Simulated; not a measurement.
**Run report: AlRu, geometry relaxation (part 3 of 3)**

The same run, continued: AlRu (slab, 32 atoms in the cell); DFT PBE+D3(BJ), scalar-relativistic, plane waves, PAW, no spin polarisation; cutoff 420 eV, 5×4×1 k-mesh, Gaussian smearing of 0.1 eV. The structure derives from an entry of the Crystallography Open Database. The input holds or restrains some coordinates. It belongs to a series of runs on one base structure; here: clean slab, lower half held.

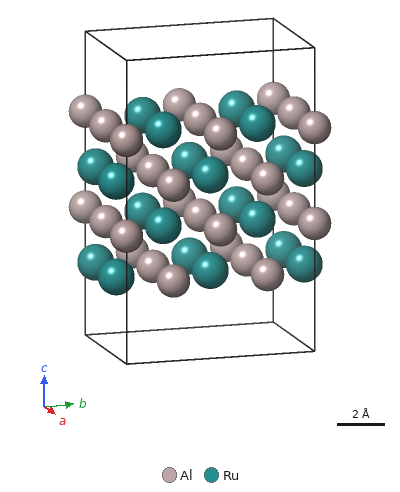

*The geometry at step 2 of the log (spheres-only view of the cell of the calculation, with the vacuum cut short, seen slightly off an axis).*

**Log, continued**
```
  k-point 2: bands = ["-68.8497", "-68.8497", "-68.8365", "-68.8365", "-68.8329", "-68.8329", "-68.8199", "-68.8199", "-68.6696", "-68.6696", "-68.6677", "-68.6677", "-68.6533", "-68.6533", "-68.6514", "-68.6514", "-39.0197", "-39.0197", "-38.9997", "-38.9997", "-38.9798", "-38.9798", "-38.9709", "-38.9709", "-38.9544", "-38.9544", "-38.9456", "-38.9456", "-38.8725", "-38.8725", "-38.8628", "-38.8628", "-38.8545", "-38.8545", "-38.8515", "-38.8515", "-38.8505", "-38.8505", "-38.8406", "-38.8406",
      "-38.8012", "-38.8012", "-38.7864", "-38.7864", "-38.7212", "-38.7212", "-38.7138", "-38.7138", "-38.7012", "-38.7012", "-38.6940", "-38.6940", "-38.6560", "-38.6560", "-38.6504", "-38.6504", "-38.6466", "-38.6466", "-38.6437", "-38.6437", "-38.6341", "-38.6341", "-38.6289", "-38.6289", "-5.7170", "-5.7170", "-4.4737", "-4.4737", "-2.9447", "-2.9447", "-2.8054", "-2.8054", "-2.7516", "-2.7516", "-2.6983", "-2.6983", "-2.1669", "-2.1669", "-1.8074", "-1.8074",
      "-1.8004", "-1.8004", "-1.2906", "-1.2906", "-1.1973", "-1.1973", "-0.9054", "-0.9054", "-0.6976", "-0.6976", "-0.5584", "-0.5584", "-0.5288", "-0.5288", "-0.3174", "-0.3174", "-0.0887", "-0.0887", "0.0782", "0.0782", "0.3643", "0.3643", "0.3795", "0.3795", "0.7427", "0.7427", "0.7753", "0.7753", "0.9562", "0.9562", "1.1911", "1.1911", "1.2219", "1.2219", "1.2431", "1.2431", "1.5896", "1.5896", "1.6966", "1.6966",
      "1.7047", "1.7047", "1.7549", "1.7549", "1.7947", "1.7947", "1.9002", "1.9002", "2.1209", "2.1209", "2.1773", "2.1773", "2.1898", "2.1898", "2.3548", "2.3548", "2.3589", "2.3589", "2.5056", "2.5056", "2.5511", "2.5511", "2.7488", "2.7488", "2.7545", "2.7545", "3.0470", "3.0470", "3.1981", "3.1981", "3.2921", "3.2921", "3.3083", "3.3083", "3.4306", "3.4306", "3.4559", "3.4559", "3.6671", "3.6671",
      "4.1023", "4.1023", "4.9553", "4.9553", "4.9582", "4.9582", "5.1232", "5.1232", "5.2568", "5.2568", "5.3106", "5.3106", "5.5153", "5.5153", "5.6058", "5.6058", "6.6946", "6.6946", "7.1221", "7.1221", "7.6548", "7.6548", "7.8145", "7.8145"]
  k-point 8: bands = ["-68.8439", "-68.8439", "-68.8387", "-68.8387", "-68.8308", "-68.8308", "-68.8256", "-68.8256", "-68.6640", "-68.6640", "-68.6621", "-68.6621", "-68.6590", "-68.6590", "-68.6570", "-68.6570", "-38.9710", "-38.9710", "-38.9632", "-38.9632", "-38.9622", "-38.9622", "-38.9545", "-38.9545", "-38.9448", "-38.9448", "-38.9267", "-38.9267", "-38.8775", "-38.8775", "-38.8648", "-38.8648", "-38.8611", "-38.8611", "-38.8581", "-38.8581", "-38.8548", "-38.8548", "-38.8483", "-38.8483",
      "-38.7833", "-38.7833", "-38.7803", "-38.7803", "-38.7193", "-38.7193", "-38.7165", "-38.7165", "-38.7139", "-38.7139", "-38.7081", "-38.7081", "-38.7068", "-38.7068", "-38.7008", "-38.7008", "-38.6484", "-38.6484", "-38.6430", "-38.6430", "-38.6417", "-38.6417", "-38.6363", "-38.6363", "-5.0294", "-5.0294", "-4.2569", "-4.2569", "-3.8975", "-3.8975", "-3.3349", "-3.3349", "-2.5836", "-2.5836", "-2.4994", "-2.4994", "-2.3678", "-2.3678", "-2.2077", "-2.2077",
      "-0.8698", "-0.8698", "-0.7690", "-0.7690", "-0.7015", "-0.7015", "-0.6769", "-0.6769", "-0.3794", "-0.3794", "-0.3761", "-0.3761", "-0.2302", "-0.2302", "-0.2020", "-0.2020", "-0.0754", "-0.0754", "0.1319", "0.1319", "0.2480", "0.2480", "0.2900", "0.2900", "0.8325", "0.8325", "0.8487", "0.8487", "0.8735", "0.8735", "0.9934", "0.9934", "1.0686", "1.0686", "1.1909", "1.1909", "1.3670", "1.3670", "1.3805", "1.3805",
      "1.5306", "1.5306", "1.6073", "1.6073", "1.6358", "1.6358", "1.7511", "1.7511", "1.9529", "1.9529", "2.1284", "2.1284", "2.1586", "2.1586", "2.1729", "2.1729", "2.2419", "2.2419", "2.2616", "2.2616", "2.3677", "2.3677", "2.3982", "2.3982", "2.4341", "2.4341", "2.4912", "2.4912", "2.4926", "2.4926", "2.6280", "2.6280", "2.9524", "2.9524", "3.2333", "3.2333", "3.4252", "3.4252", "4.0661", "4.0661",
      "4.1817", "4.1817", "4.5803", "4.5803", "4.6451", "4.6451", "5.1323", "5.1323", "5.9187", "5.9187", "6.0306", "6.0306", "6.1229", "6.1229", "6.2713", "6.2713", "6.6235", "6.6235", "7.1367", "7.1367", "7.8428", "7.8428", "8.1110", "8.1110"]
--- Relaxed structure (3 steps of the walk, 3 accepted, 0 SCFs on fresh bases) ---
  F+E_penalty+E_count = -102677.84201596 eV   max|allowed force component| = 2.258e-2 eV/Å
  atoms:
    - { symbol: Al, position: [0.0, 0.25, 0.36468272490000003] }
    - { symbol: Al, position: [0.0, 0.75, 0.36468272490000003] }
    - { symbol: Al, position: [0.5, 0.25, 0.36468272490000003] }
    - { symbol: Al, position: [0.5, 0.75, 0.36468272490000003] }
    - { symbol: Ru, position: [0.25, 0.5, 0.36468272490000003] }
    - { symbol: Ru, position: [0.25, 0.0, 0.36468272490000003] }
    - { symbol: Ru, position: [0.7500000000000001, 0.5, 0.36468272490000003] }
    - { symbol: Ru, position: [0.7500000000000001, 0.0, 0.36468272490000003] }
    - { symbol: Al, position: [0.0, 0.5, 0.4548942416000001] }
    - { symbol: Al, position: [0.0, 0.0, 0.4548942416000001] }
    - { symbol: Al, position: [0.5, 0.5, 0.4548942416000001] }
    - { symbol: Al, position: [0.5, 0.0, 0.4548942416000001] }
    - { symbol: Ru, position: [0.25, 0.75, 0.4548942416000001] }
    - { symbol: Ru, position: [0.25, 0.25, 0.4548942416000001] }
    - { symbol: Ru, position: [0.7500000000000001, 0.75, 0.4548942416000001] }
    - { symbol: Ru, position: [0.7500000000000001, 0.25, 0.4548942416000001] }
    - { symbol: Al, position: [1.943036787354241e-34, 0.75, 0.54469883822997] }
    - { symbol: Al, position: [1.943036787354241e-34, 0.25, 0.54469883822997] }
    - { symbol: Al, position: [0.5, 0.75, 0.54469883822997] }
    - { symbol: Al, position: [0.5, 0.25, 0.54469883822997] }
    - { symbol: Ru, position: [0.25, 0.0, 0.5442739405691566] }
    - { symbol: Ru, position: [0.25, 0.5, 0.5442739405691566] }
    - { symbol: Ru, position: [0.7500000000000001, 4.47244299618327e-38, 0.5442739405691566] }
    - { symbol: Ru, position: [0.7500000000000001, 0.5, 0.5442739405691566] }
    - { symbol: Al, position: [-7.772147149416964e-34, 0.0, 0.6349632363555882] }
    - { symbol: Al, position: [-6.476789291180803e-34, 0.5, 0.6349632363555882] }
    - { symbol: Al, position: [0.5, 0.0, 0.6349632363555882] }
    - { symbol: Al, position: [0.5, 0.5, 0.6349632363555882] }
    - { symbol: Ru, position: [0.25, 0.25, 0.6350050173466372] }
    - { symbol: Ru, position: [0.25, 0.75, 0.6350050173466372] }
    - { symbol: Ru, position: [0.7500000000000001, 0.25, 0.6350050173466372] }
    - { symbol: Ru, position: [0.7500000000000001, 0.75, 0.6350050173466372] }
```

**Trajectory as extended XYZ (Å, eV, eV/Å), 3 frames, from step=1 to step=3**
```
32
Lattice="5.9472 0.0000 0.0000 0.0000 8.4106 0.0000 0.0000 0.0000 23.3079" Properties=species:S:1:pos:R:3:forces:R:3 step=1 energy=-102677.83435
Al    0.0000    2.1026    8.5000    0.0000   0.0000  -0.0626
Al    0.0000    6.3079    8.5000    0.0000   0.0000  -0.0626
Al    2.9736    2.1026    8.5000    0.0000   0.0000  -0.0626
Al    2.9736    6.3079    8.5000    0.0000   0.0000  -0.0626
Ru    1.4868    4.2053    8.5000    0.0000   0.0000  -0.0196
Ru    1.4868    0.0000    8.5000    0.0000   0.0000  -0.0196
Ru    4.4604    4.2053    8.5000    0.0000   0.0000  -0.0196
Ru    4.4604    0.0000    8.5000    0.0000   0.0000  -0.0196
Al    0.0000    4.2053   10.6026    0.0000   0.0000   0.0579
Al    0.0000    0.0000   10.6026    0.0000   0.0000   0.0579
Al    2.9736    4.2053   10.6026    0.0000   0.0000   0.0579
Al    2.9736    0.0000   10.6026    0.0000   0.0000   0.0579
Ru    1.4868    6.3079   10.6026    0.0000   0.0000   0.2101
Ru    1.4868    2.1026   10.6026    0.0000   0.0000   0.2101
Ru    4.4604    6.3079   10.6026    0.0000   0.0000   0.2101
Ru    4.4604    2.1026   10.6026    0.0000   0.0000   0.2101
Al    0.0000    6.3079   12.7053    0.0000   0.0000  -0.0579
Al    0.0000    2.1026   12.7053    0.0000   0.0000  -0.0579
Al    2.9736    6.3079   12.7053    0.0000   0.0000  -0.0579
Al    2.9736    2.1026   12.7053    0.0000   0.0000  -0.0579
Ru    1.4868    0.0000   12.7053    0.0000   0.0000  -0.2101
Ru    1.4868    4.2053   12.7053    0.0000   0.0000  -0.2101
Ru    4.4604    0.0000   12.7053    0.0000   0.0000  -0.2101
Ru    4.4604    4.2053   12.7053    0.0000   0.0000  -0.2101
Al    0.0000    0.0000   14.8079    0.0000   0.0000   0.0626
Al    0.0000    4.2053   14.8079    0.0000   0.0000   0.0626
Al    2.9736    0.0000   14.8079    0.0000   0.0000   0.0626
Al    2.9736    4.2053   14.8079    0.0000   0.0000   0.0626
Ru    1.4868    2.1026   14.8079    0.0000   0.0000   0.0196
Ru    1.4868    6.3079   14.8079    0.0000   0.0000   0.0196
Ru    4.4604    2.1026   14.8079    0.0000   0.0000   0.0196
Ru    4.4604    6.3079   14.8079    0.0000   0.0000   0.0196
32
Lattice="5.9472 0.0000 0.0000 0.0000 8.4106 0.0000 0.0000 0.0000 23.3079" Properties=species:S:1:pos:R:3:forces:R:3 step=2 energy=-102677.84201
Al    0.0000    2.1026    8.5000    0.0000   0.0000  -0.0670
Al    0.0000    6.3079    8.5000    0.0000   0.0000  -0.0670
Al    2.9736    2.1026    8.5000    0.0000   0.0000  -0.0670
Al    2.9736    6.3079    8.5000    0.0000   0.0000  -0.0670
Ru    1.4868    4.2053    8.5000    0.0000   0.0000  -0.0266
Ru    1.4868    0.0000    8.5000    0.0000   0.0000  -0.0266
Ru    4.4604    4.2053    8.5000    0.0000   0.0000  -0.0266
Ru    4.4604    0.0000    8.5000    0.0000   0.0000  -0.0266
Al    0.0000    4.2053   10.6026    0.0000   0.0000  -0.0418
Al    0.0000    0.0000   10.6026    0.0000   0.0000  -0.0418
Al    2.9736    4.2053   10.6026    0.0000   0.0000  -0.0418
Al    2.9736    0.0000   10.6026    0.0000   0.0000  -0.0418
Ru    1.4868    6.3079   10.6026    0.0000   0.0000   0.1183
Ru    1.4868    2.1026   10.6026    0.0000   0.0000   0.1183
Ru    4.4604    6.3079   10.6026    0.0000   0.0000   0.1183
Ru    4.4604    2.1026   10.6026    0.0000   0.0000   0.1183
Al    0.0000    6.3079   12.6958    0.0000   0.0000   0.0186
Al    0.0000    2.1026   12.6958    0.0000   0.0000   0.0186
Al    2.9736    6.3079   12.6958    0.0000   0.0000   0.0186
Al    2.9736    2.1026   12.6958    0.0000   0.0000   0.0186
Ru    1.4868    0.0000   12.6859    0.0000   0.0000  -0.0003
Ru    1.4868    4.2053   12.6859    0.0000   0.0000  -0.0003
Ru    4.4604    0.0000   12.6859    0.0000   0.0000  -0.0003
Ru    4.4604    4.2053   12.6859    0.0000   0.0000  -0.0003
Al    0.0000    0.0000   14.7997    0.0000   0.0000   0.0211
Al    0.0000    4.2053   14.7997    0.0000   0.0000   0.0211
Al    2.9736    0.0000   14.7997    0.0000   0.0000   0.0211
Al    2.9736    4.2053   14.7997    0.0000   0.0000   0.0211
Ru    1.4868    2.1026   14.8007    0.0000   0.0000  -0.0226
Ru    1.4868    6.3079   14.8007    0.0000   0.0000  -0.0226
Ru    4.4604    2.1026   14.8007    0.0000   0.0000  -0.0226
Ru    4.4604    6.3079   14.8007    0.0000   0.0000  -0.0226
32
Lattice="5.9472 0.0000 0.0000 0.0000 8.4106 0.0000 0.0000 0.0000 23.3079" Properties=species:S:1:pos:R:3:forces:R:3 step=3 energy=-102677.84202
Al    0.0000    2.1026    8.5000    0.0000   0.0000  -0.0672
Al    0.0000    6.3079    8.5000    0.0000   0.0000  -0.0672
Al    2.9736    2.1026    8.5000    0.0000   0.0000  -0.0672
Al    2.9736    6.3079    8.5000    0.0000   0.0000  -0.0672
Ru    1.4868    4.2053    8.5000    0.0000   0.0000  -0.0267
Ru    1.4868    0.0000    8.5000    0.0000   0.0000  -0.0267
Ru    4.4604    4.2053    8.5000    0.0000   0.0000  -0.0267
Ru    4.4604    0.0000    8.5000    0.0000   0.0000  -0.0267
Al    0.0000    4.2053   10.6026    0.0000   0.0000  -0.0416
Al    0.0000    0.0000   10.6026    0.0000   0.0000  -0.0416
Al    2.9736    4.2053   10.6026    0.0000   0.0000  -0.0416
Al    2.9736    0.0000   10.6026    0.0000   0.0000  -0.0416
Ru    1.4868    6.3079   10.6026    0.0000   0.0000   0.1186
Ru    1.4868    2.1026   10.6026    0.0000   0.0000   0.1186
Ru    4.4604    6.3079   10.6026    0.0000   0.0000   0.1186
Ru    4.4604    2.1026   10.6026    0.0000   0.0000   0.1186
Al    0.0000    6.3079   12.6958    0.0000   0.0000   0.0185
Al    0.0000    2.1026   12.6958    0.0000   0.0000   0.0185
Al    2.9736    6.3079   12.6958    0.0000   0.0000   0.0185
Al    2.9736    2.1026   12.6958    0.0000   0.0000   0.0185
Ru    1.4868    0.0000   12.6859    0.0000   0.0000  -0.0005
Ru    1.4868    4.2053   12.6859    0.0000   0.0000  -0.0005
Ru    4.4604    0.0000   12.6859    0.0000   0.0000  -0.0005
Ru    4.4604    4.2053   12.6859    0.0000   0.0000  -0.0005
Al    0.0000    0.0000   14.7997    0.0000   0.0000   0.0214
Al    0.0000    4.2053   14.7997    0.0000   0.0000   0.0214
Al    2.9736    0.0000   14.7997    0.0000   0.0000   0.0214
Al    2.9736    4.2053   14.7997    0.0000   0.0000   0.0214
Ru    1.4868    2.1026   14.8007    0.0000   0.0000  -0.0226
Ru    1.4868    6.3079   14.8007    0.0000   0.0000  -0.0226
Ru    4.4604    2.1026   14.8007    0.0000   0.0000  -0.0226
Ru    4.4604    6.3079   14.8007    0.0000   0.0000  -0.0226
```

**Summary**

| quantity | value |
| --- | --- |
| outcome | converged under the restraints of the input |
| electrons treated | 304 |
| free energy | −102677.8420 eV |
| work function, top face | 4.71 eV |
| work function, bottom face | 4.71 eV |
| Fermi energy | 3.042 eV |
| gap on the k-point mesh | none (metallic) |
| final volume | 1165.84 Å³ |
| work function (upper face) | 4.71 eV |
| largest force (length of the vector) at the end, held atoms and coordinates included | 0.119 eV/Å |
| hardware | 4 threads of Intel Xeon @ 2.50GHz (Skylake/Cascade Lake), 189 GiB of memory available, shared host |
| wall time | 4.9 min (CPU time 18 min) |
| peak memory | 4.3 GiB |

**Notes**

Warnings of the run: the exchange-correlation potential is rough where the density is thin.
